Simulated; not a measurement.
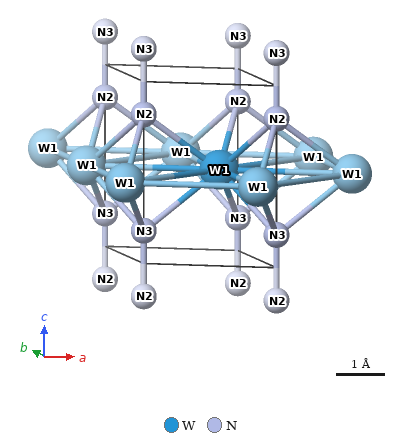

The input geometry (ball-and-stick view of the cell of the calculation, seen slightly off an axis; neighbours outside the cell are drawn fainter; atoms are numbered from 1 in the order of the input). An atom can appear more than once, as a periodic image.

# Run report: WN₂, geometry relaxation

- system: WN₂ (P-6m2, 3 atoms in the cell)
- method: DFT LDA, scalar-relativistic, plane waves, PAW, PAW set soft_1, no spin polarisation

The structure derives from a Materials Project entry. Figures and captions count atoms from 1; the log counts them from 0 in places.

The input
```yaml
crystal:
  lattice:
    - [2.8781984179, 0.0, 0.0]
    - [-1.4390992089, 2.4925929471, 0.0]
    - [0.0, 0.0, 3.867504403]
  atoms:
    - { symbol: W, position: [0.6666666667, 0.3333333333, 0.5] }
    - { symbol: "N", position: [0.0, 0.0, 0.8195226718] }
    - { symbol: "N", position: [0.0, 0.0, 0.1804773282] }
basis:
  ecutwfc: 520.0
kpoints:
  mp_grid: { grid: [12, 12, 8] }
hamiltonian:
  xc: lda
  pseudopotentials: { kind: paw, paw: { folder: soft_1 } }
scf:
  occupations: { method: gaussian, width: 0.02 }
output:
  forces: true
  stress: true
  eigenvalues: true
  write_density: true
  write_potential: true
  elf: true
  volumetric_format: npy
relax:
  adjacent_minimum: "off"
  f_tol: 0.005
  max_steps: 80
  cell: { stress_tol: 0.05 }
```

Command:
```bash
dft run input.yaml --threads 2 --pin off --max-ram 4096MiB --backend cpu --events-out ev --progress --plain --runs-dir out
```

The program's output
```
Warning: [file] the record states the generating functional pbe (its physics header spells it `PBE`), which answers neither for hamiltonian.xc's functional nor for the lda family's — results may be inconsistent (PPs are generated against a specific XC)
Warning: [file] the record states the generating functional pbe (its physics header spells it `PBE`), which answers neither for hamiltonian.xc's functional nor for the lda family's — results may be inconsistent (PPs are generated against a specific XC)
Engine: dft, aarch64-unknown-linux-gnu
Pseudopotentials: kind: paw
Pseudopotential: W, paw, valence charge 14, recommended cutoff 420 eV (normal), [file]
Pseudopotential: N, paw, valence charge 5, recommended cutoff 420 eV (normal), [file]
Functional definition: SPW92
  exchange = slater_x
  correlation = pw_c
Crystal: 3 atoms, lattice volume = 27.746 Å³
Basis set: ecut = 520 eV, 759 PW (Γ)
Bands: 16, of which v1, the nominal top of the filled ones, is band 12 counted from 1 (11 counted from 0)
Symmetry: 12 space group operations
Space group: P-6m2 (ITA 187), of the structure as read, at distance tolerance 3.0e-5 Å
k-points: 95 of 1152 (time reversal used)
Non-local potential: W, projectors of the file, l = 0: 3, l = 1: 2, l = 2: 2, l = 3: 1
Non-local potential: N, projectors of the file, l = 0: 2, l = 1: 2, l = 2: 1
PAW form: soft (Blöchl's): semilocal exchange-correlation on the pseudo side does not see the compensation charge
PAW frozen core: W, regenerated for the run's functional, and the local potential with it (the file was generated under x = pbe(κ = 0.804, μ = 0.2195149727645171), c = pbe(β = 0.06672455060314922))
PAW frozen core: N, regenerated for the run's functional, and the local potential with it (the file was generated under x = pbe(κ = 0.804, μ = 0.2195149727645171), c = pbe(β = 0.06672455060314922))
PAW one-centre angular grid: W, 590 points (default); XC on 64 Gauss nodes
PAW one-centre angular grid: N, 110 points (default); XC on 64 Gauss nodes
Initial density: superposition of atomic densities (chi_scale 0.1, normalization cell, long waves kept (reshape's long-wave potential 0.00 eV rms))
Initial wavefunctions: pseudopotential atomic-orbital guess
Functional: x = slater, c = lda
SCF iter   1: F=—  HF=-10880.844474 eV  |F-HF|=—  |Δ(HF+E_count)|=         —  Δρ=1.03e-1  dr2=2.15e0  ethr=3.10e-3  ⟨swp⟩=6.0  Hψ=7073  notcnv=0
preconditioner: auto → none  [insulator: Δε(μ)=1.359 eV  Ē_g=12.361 eV  σ=0.020 eV  W_gap=1.00  n_scr=8 (ndim 8)  ℏωp=28.2 eV  f_vac=0.000  D(μ)=0.00/eV (n_scr^D=0)  ε∞_Penn≈6.2]
SCF iter   2: F=—  HF=-10880.087781 eV  |F-HF|=—  |Δ(HF+E_count)|=   7.57e-1  Δρ=3.50e-2  dr2=1.80e-1  ethr=3.10e-3  ⟨swp⟩=2.0  Hψ=3298  notcnv=0
SCF iter   3: F=—  HF=-10880.048618 eV  |F-HF|=—  |Δ(HF+E_count)|=   3.92e-2  Δρ=1.05e-2  dr2=1.39e-2  ethr=7.51e-4  ⟨swp⟩=2.2  Hψ=2066  notcnv=0
SCF iter   4: F=—  HF=-10880.046414 eV  |F-HF|=—  |Δ(HF+E_count)|=   2.20e-3  Δρ=1.04e-3  dr2=1.42e-4  ethr=5.81e-5  ⟨swp⟩=2.4  Hψ=2190  notcnv=0
SCF iter   5: F=—  HF=-10880.046400 eV  |F-HF|=—  |Δ(HF+E_count)|=   1.37e-5  Δρ=1.53e-4  dr2=2.74e-6  ethr=5.93e-7  ⟨swp⟩=2.2  Hψ=2299  notcnv=0
SCF iter   6: F=—  HF=-10880.046400 eV  |F-HF|=—  |Δ(HF+E_count)|=   2.00e-7  Δρ=2.70e-5  dr2=5.33e-8  ethr=4.17e-10  ⟨swp⟩=10.8  Hψ=11630  notcnv=0
SCF iter   7: F=-10880.046400 eV  HF=-10880.046400 eV  |F-HF|=1.06e-10  |Δ(HF+E_count)|=   4.96e-9  Δρ=2.79e-6  dr2=6.32e-10  ethr=2.22e-10  ⟨swp⟩=6.0  Hψ=9009  notcnv=0
SCF 1 converged in 7 iterations: F = -10880.046400 eV  dr2 = 6.32e-10
  greatest PAW one-centre occupation: 0.999 electrons in one spin orbital (limit 2), on the W atom at site 0 (counted from 0), in its partial waves of l = 0
relax step   1: F+E_penalty+E_count = -10880.04640004 eV  Δ(F+E_penalty+E_count) = +0.000e0 eV  max|allowed force component| = 6.604e-4 eV/Å  Δτ_max = 0.0000 Å  P = +0.007 GPa  Ω = 27.746 Å³  (7 SCF iters, dr2 threshold 1.00e-7 eV, accepted)
Initial density: handed on by an earlier stage of this run
Initial wavefunctions: pseudopotential atomic-orbital guess (no wavefunctions were taken with the density)
iter 1 solved again at ethr=1.02e-7 eV; its pass at ethr=3.10e-3 eV (dr2=2.44e-5 eV) is discarded
SCF iter   1: F=—  HF=-10880.046400 eV  |F-HF|=—  |Δ(HF+E_count)|=         —  Δρ=3.36e-6  dr2=1.13e-9  ethr=1.02e-7  ⟨swp⟩=3.3  Hψ=11591  notcnv=0
eigensolver tolerance schedule: the retry pair's looser diagonalisation over-reported the residual by 21538.21 of it (diagonalisation noise at 2.42 of the residual, at the tolerance the schedule requests for it); recorded, not acted on — ethr = c·dr2/N_el stays at c = 1.0e-1
preconditioner: auto → none  [insulator: Δε(μ)=1.258 eV  Ē_g=12.173 eV  σ=0.020 eV  W_gap=1.00  n_scr=8 (ndim 8)  ℏωp=28.2 eV  f_vac=0.000  D(μ)=0.00/eV (n_scr^D=0)  ε∞_Penn≈6.4]
SCF iter   2: F=—  HF=-10880.046400 eV  |F-HF|=—  |Δ(HF+E_count)|=   4.71e-7  Δρ=1.56e-6  dr2=3.71e-10  ethr=4.73e-12  ⟨swp⟩=3.8  Hψ=3888  notcnv=0
SCF iter   3: F=—  HF=-10880.046400 eV  |F-HF|=—  |Δ(HF+E_count)|=  8.55e-11  Δρ=8.05e-7  dr2=5.40e-11  ethr=1.54e-12  ⟨swp⟩=2.0  Hψ=2153  notcnv=0
iter 4 did not close the SCF: its close was put off for the readings that it lacked (scf_convergence_deferred on its scf_iter line)
SCF iter   4: F=-10880.046400 eV  HF=-10880.046400 eV  |F-HF|=1.82e-12  |Δ(HF+E_count)|=  1.82e-12  Δρ=1.62e-7  dr2=1.73e-12  ethr=1.00e-12  ⟨swp⟩=1.0  Hψ=1520  notcnv=0
iter 5 did not close the SCF: its close was put off for the readings that it lacked (scf_convergence_deferred on its scf_iter line)
SCF iter   5: F=-10880.046400 eV  HF=-10880.046400 eV  |F-HF|=5.46e-12  |Δ(HF+E_count)|=  7.28e-12  Δρ=5.03e-8  dr2=4.83e-13  ethr=1.00e-12  ⟨swp⟩=1.0  Hψ=1520  notcnv=0
iter 6 did not close the SCF: its close was put off for the readings that it lacked (scf_convergence_deferred on its scf_iter line)
SCF iter   6: F=-10880.046400 eV  HF=-10880.046400 eV  |F-HF|=1.82e-12  |Δ(HF+E_count)|=    0.00e0  Δρ=1.77e-8  dr2=7.16e-14  ethr=1.00e-12  ⟨swp⟩=1.0  Hψ=1520  notcnv=0
iter 7 did not close the SCF: its close was put off for the readings that it lacked (scf_convergence_deferred on its scf_iter line)
SCF iter   7: F=-10880.046400 eV  HF=-10880.046400 eV  |F-HF|=0.00e0  |Δ(HF+E_count)|=    0.00e0  Δρ=2.95e-9  dr2=1.72e-15  ethr=1.00e-12  ⟨swp⟩=1.0  Hψ=1520  notcnv=0
SCF iter   8: F=-10880.046400 eV  HF=-10880.046400 eV  |F-HF|=3.64e-12  |Δ(HF+E_count)|=  5.46e-12  Δρ=6.27e-10  dr2=7.84e-17  ethr=1.00e-12  ⟨swp⟩=2.3  Hψ=4363  notcnv=0
SCF 2 converged in 8 iterations: F = -10880.046400 eV  dr2 = 7.84e-17
relax step   2: F+E_penalty+E_count = -10880.04640004 eV  Δ(F+E_penalty+E_count) = -1.146e-10 eV  max|allowed force component| = 6.826e-4 eV/Å  Δτ_max = 0.0000 Å  P = +0.007 GPa  Ω = 27.746 Å³  stress off target by 1.02e-2 GPa  SCF on the basis re-selected at this cell (its energy is not comparable with the rows above)  (8 SCF iters)
```

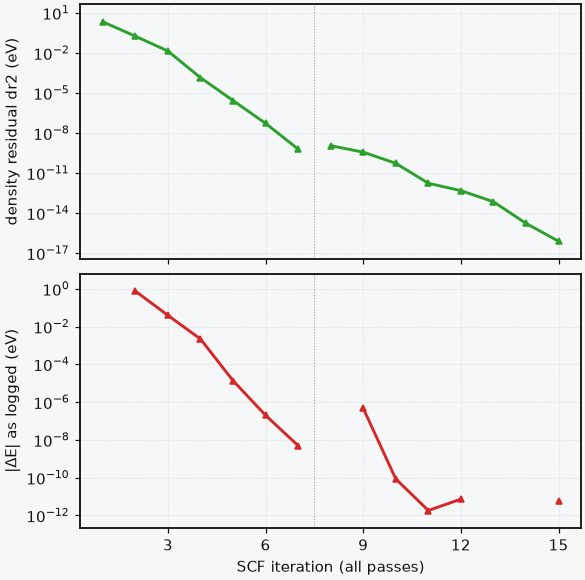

Convergence of the self-consistent field: density residual dr2 and size of the energy change against the SCF iteration. The dotted lines part the SCF passes of the relaxation: geometry steps, rejected trials and re-solves on a re-selected basis. The passes take 7 and 8 iterations.

```
basis re-selected at this cell: Δ(F+E_penalty+E_count) = -1.146e-10 eV, ΔP = -0.000 GPa vs the last step (what re-selecting the basis moved, of the pressure what is left beyond the Pulay correction that the steps carried, after the strain that the cell walked since its last selection, with what the two solves' SCF thresholds leave and, on support functions, any second-order correction that the steps lacked; it is no measure of the basis error at this ecutwfc). This SCF's stress stands 1.02e-2 GPa from its target on what of the cell is left free (relax.cell.stress_tol is 5.00e-2 GPa) and its largest allowed force component is 6.83e-4 eV/Å (relax.f_tol is 5.00e-3 eV/Å): within both
SCF converged after 8 iterations
Free energy (F): -10880.046400 eV
Harris-Foulkes:  -10880.046400 eV  (|F-HF|=3.64e-12)
Internal energy: -10880.046400 eV  (E = F + TS)
E sigma→0 (E₀):  -10880.046400 eV
Fermi energy:    18.679806 eV
--- Per-component energies (eV) ---
  E_band       = -80.997945
  E_kinetic    = 683.686341
  E_local      = -956.487650  (includes V_loc(G=0)·N_el)
  E_nonlocal   = 52.495007
  E_hartree    = 365.496859
  E_xc         = -383.994051
  E_vxc        = -381.936362  (∫ρ·V_xc dr)
  E_paw        = -8562.269574  (= ΣΔE_a)
  E_vpaw       = -209.748947  (= ΣTr[D̂ρ^β])
  E_aug_tail   = -0.000051  (compensation charges beyond the density's cutoff)
  E_ewald      = -2079.416618
  E_core_change = 0.443337  (= ΣΔE_core)
  E_smearing   = -0.000000  (= −TS)
  E_closure    = 0.000000  (closes the sum)
  Σ components = -10880.046400   (vs F -10880.046400, Δ=0.00e0)
--- Forces (eV/Å), atoms counted from 1 ---
  atom   1  W      0.00000000     0.00000000     0.00000000
  atom   2  N      0.00000000     0.00000000     0.00068262
  atom   3  N      0.00000000     0.00000000    -0.00068262
  max |Σ_I F_I| component: 1.11e-15 eV/Å
--- Stress (GPa, compression-positive) ---
        0.010205       0.000000      -0.000000
        0.000000       0.010205       0.000000
       -0.000000       0.000000      -0.000637
  P = ⅓ Tr σ = 0.0066 GPa (0.066 kbar)
--- Band table (eV; the first three rows and the last of 95) ---
  k-point 0: bands = ["-56.6466", "-20.8896", "-20.6132", "-20.6132", "-2.9215", "6.2657", "6.4553", "11.7458", "11.7458", "15.8769", "15.8769", "16.6996", "19.3119", "19.3119", "21.6725", "22.4228"]
  k-point 1: bands = ["-56.6465", "-20.8964", "-20.6130", "-20.6130", "-2.7991", "4.8285", "7.9960", "11.8331", "11.8331", "15.5143", "15.5143", "16.5805", "19.6514", "19.6514", "21.7323", "22.3763"]
  k-point 2: bands = ["-56.6464", "-20.9128", "-20.6123", "-20.6123", "-2.4672", "3.4827", "9.6606", "12.0893", "12.0893", "14.7607", "14.7607", "16.1266", "20.2221", "20.2221", "22.0002", "22.3788"]
  k-point 94: bands = ["-56.5667", "-21.3460", "-21.2216", "-20.7015", "-1.4182", "4.6242", "8.8217", "10.2880", "11.6480", "14.1621", "14.2890", "18.0510", "19.8147", "19.9607", "22.4084", "23.9301"]
--- Relaxed structure (1 steps of the walk, 1 accepted, 1 SCFs on fresh bases) ---
  F+E_penalty+E_count = -10880.04640004 eV   max|allowed force component| = 6.826e-4 eV/Å   (the final SCF, on the basis selected at the relaxed cell)
  cell:  # Å, volume = 27.7462 Å³
    - [2.8781984179383477, -2.8867483790010312e-11, 0.0]
    - [-1.4390992089441739, 2.492592947081224, 0.0]
    - [0.0, 0.0, 3.867504403]
  atoms:
    - { symbol: W, position: [0.6666666666666665, 0.3333333333333333, 0.5000000000000001] }
    - { symbol: N, position: [-2.467162277070449e-17, 0.0, 0.8195226718000002] }
    - { symbol: N, position: [-2.467162277070449e-17, 0.0, 0.1804773282] }
```

Trajectory as extended XYZ (Å, eV, eV/Å), 2 frames, from step=1 to step=2
```
3
Lattice="2.8782 0.0000 0.0000 -1.4391 2.4926 0.0000 0.0000 0.0000 3.8675" Properties=species:S:1:pos:R:3:forces:R:3 step=1 energy=-10880.04640 pressure_GPa=0.01
W     1.4391    0.8309    1.9338    0.0000   0.0000   0.0000
N     0.0000    0.0000    3.1695    0.0000   0.0000   0.0007
N     0.0000    0.0000    0.6980    0.0000   0.0000  -0.0007
3
Lattice="2.8782 0.0000 0.0000 -1.4391 2.4926 0.0000 0.0000 0.0000 3.8675" Properties=species:S:1:pos:R:3:forces:R:3 step=2 energy=-10880.04640 pressure_GPa=0.01
W     1.4391    0.8309    1.9338    0.0000   0.0000   0.0000
N     0.0000    0.0000    3.1695    0.0000   0.0000   0.0007
N     0.0000    0.0000    0.6980    0.0000   0.0000  -0.0007
```

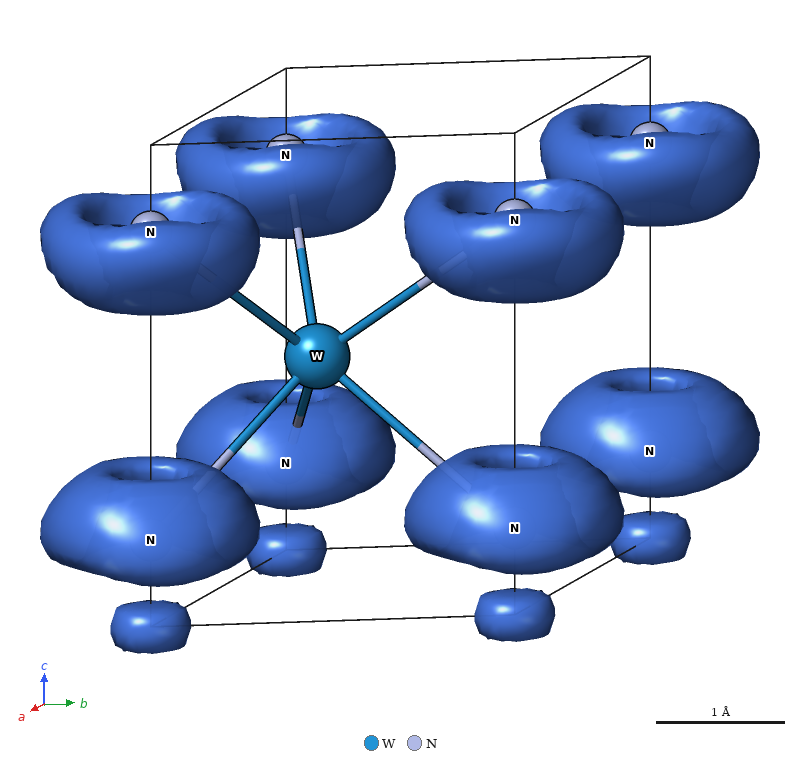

Isosurface of the ELF at 0.75 (blue), seen slightly off an axis. Core shells and regions of very low density are left out. Sticks mark near contacts. The outline is the cell set on symmetry axes. Along the contacts the grid gives the following. N–N (1.40 Å): the ELF peaks at about 0.85 between the atoms, which marks localised, shared-pair bonding. W–N (2.07 Å): the ELF is about 0.30 at the midpoint. The fields are those of the smooth PAW valence density.

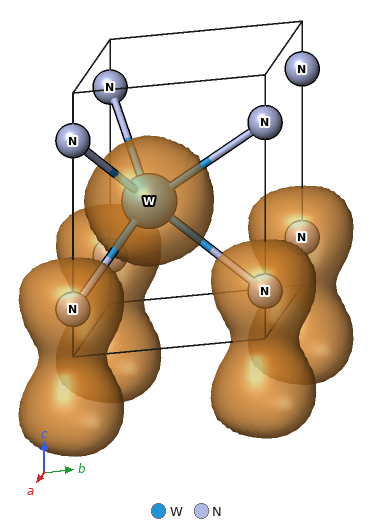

Isosurface of the valence charge density (pseudo) at 1 e/Å³ (orange), seen at an oblique angle. Sticks mark near contacts. The outline is the cell set on symmetry axes. At this value the density breaks into separate islands; it holds about 65 % of the electrons treated as valence (semicore included). It is pinched off along the W–N (2.07 Å) and W–W (2.88 Å) contacts. On the grid the lowest density along these lines, outside the cores, is 2.2 e/Å³ (N–N, 1.40 Å), 0.82 e/Å³ (W–N, 2.07 Å) and 0.35 e/Å³ (W–W, 2.88 Å).

Results in brief

```tsv
quantity	value
outcome	converged
space group (tolerance 0.01 Å)	P-6m2 (187)
electrons treated	24
free energy	−10880.0464 eV
Fermi energy	18.680 eV
gap on the k-point mesh	1.26 eV
pressure	0.01 GPa
final volume	27.75 Å³
largest force (length of the vector) at the end	0.001 eV/Å
final cell	a = 2.878 Å, b = 2.878 Å, c = 3.868 Å, α = 90.00°, β = 90.00°, γ = 120.00°
hardware	2 threads of Arm Neoverse V1, 24 GiB of memory available, shared host
wall time	7.4 s (CPU time 14 s)
peak memory	0.36 GiB
```

Remarks

Warnings of the run: the PAW datasets were made with another functional. Spin–orbit coupling is left out, which matters for W.
